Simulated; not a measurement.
Consider MnRh.

Space group P4/mmm; spin-polarised. Net moment 3.4 μB in the 2-atom cell of the calculation; not all magnetic orders were tried.

```cif
data_structure
_symmetry_space_group_name_H-M 'P 1'
_symmetry_Int_Tables_number 1
_cell_length_a 2.7789
_cell_length_b 2.7789
_cell_length_c 3.5600
_cell_angle_alpha 90.000
_cell_angle_beta 90.000
_cell_angle_gamma 90.000
_cell_volume 27.49
loop_
_atom_site_label
_atom_site_type_symbol
_atom_site_fract_x
_atom_site_fract_y
_atom_site_fract_z
_atom_site_occupancy
Mn1 Mn 0.00000 0.00000 0.00000 1
Rh1 Rh 0.50000 0.50000 0.50000 1
```

Level of theory: DFT PBE, scalar-relativistic, plane waves, PAW.

Which states lie at the band edges, or at the Fermi level if it is a metal?

Answer. The calculation finds no gap at the Fermi level. The states at the Fermi level: Mn 3d (50 %) and Rh 4d (45 %) by Löwdin projection on a minimal orbital set; in space Rh about 50 % and Mn about 50 %.

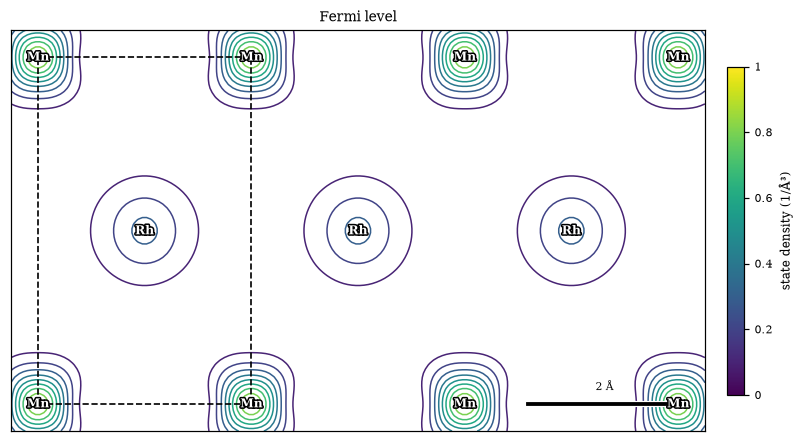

Computed densities of these states (window −0.25 to +0.25 eV about the Fermi level) on the (101̄) plane of the conventional cell.

The plotted fields are those of the smooth pseudo-waves, so they aren't physical inside the PAW spheres.

Run times: of two timed runs behind this (inputs of 2 atoms), the shorter took 3.3 s of wall time and the longer 8 s, on 2 threads of Intel Xeon 6975P-C (Granite Rapids). Launch command: `dft run input.yaml --threads 2 --pin off --max-ram 4096MiB --backend cpu --events-out ev --progress --plain --runs-dir out`. The hosts were shared with other jobs. The program was a development build.
